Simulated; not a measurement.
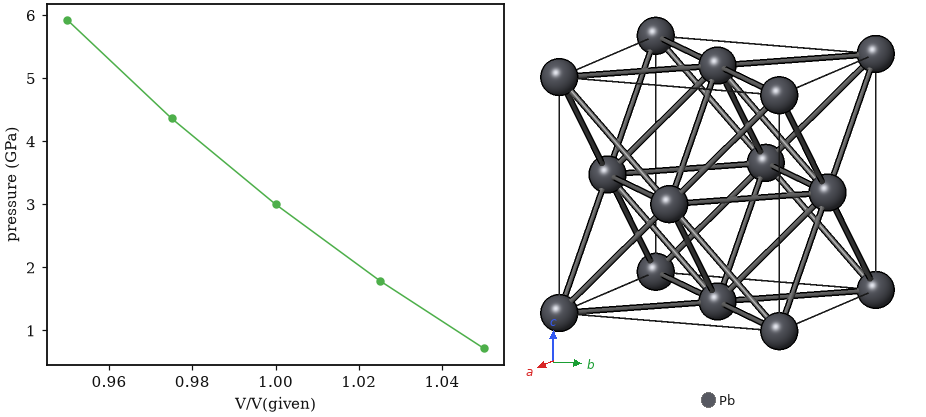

Method: periodic Kohn-Sham DFT of a crystal at fixed atoms, scaled to the stated factor times the given cell; pressure positive in compression. Level: PBE, no spin-orbit coupling.

- method: frozen-core PAW
- relativity: scalar
- k mesh: 12×12×12
- occupations: Fermi–Dirac
- smearing width: 0.05 eV
- wave cutoff: 420 eV
- PAW set: soft_2

Cell as given: a = 3.493 Å, b = 3.493 Å, c = 3.493 Å, α = 60.00°, β = 60.00°, γ = 60.00°; 1 atom.

Caption: Pressure against V/V(given) for Pb, space group Fm-3m (No. 225). The conventional cell is drawn beside the plot.

V(given) is 30.13 Å³/atom.

The pressure falls from 5.922 GPa at V/V(given) 0.950 to 0.718 GPa at 1.050.

Keep in mind: no spin-orbit coupling on heavy atoms; the volumes run don't bracket the minimum of the energy, so any equilibrium value is extrapolated.

Input of one of the runs behind the figure:
```
crystal:
  lattice:
    - [0.0, 2.4698, 2.4698]
    - [2.4698, 0.0, 2.4698]
    - [2.4698, 2.4698, 0.0]
  atoms:
    - { symbol: Pb, position: [0.0, 0.0, 0.0] }
kpoints:
  mp_grid: { grid: [12, 12, 12] }
  band_path:
    path:
      - [0.0, 0.0, 0.0]
      - [0.5, 0.0, 0.5]
      - [0.625, 0.25, 0.625]
      - [0.375, 0.375, 0.75]
      - [0.0, 0.0, 0.0]
      - [0.5, 0.5, 0.5]
      - [0.5, 0.25, 0.75]
      - [0.5, 0.0, 0.5]
    npoints: 8
scf:
  occupations: { method: fermi_dirac, width: 0.05 }
hamiltonian:
  xc: pbe
  pseudopotentials: { kind: paw }
output:
  forces: true
  stress: true
  eigenvalues: true
  efg: { contact_densities: true }
  populations: true
  bader: true
  dos: { projected: true, de: 0.2, e_range: [-14, 8] }
```

Time and hardware: 5 timed runs behind this took 3 to 8 s of wall time each (median 3.5 s), on one thread (processor not recorded). The program was a development build.
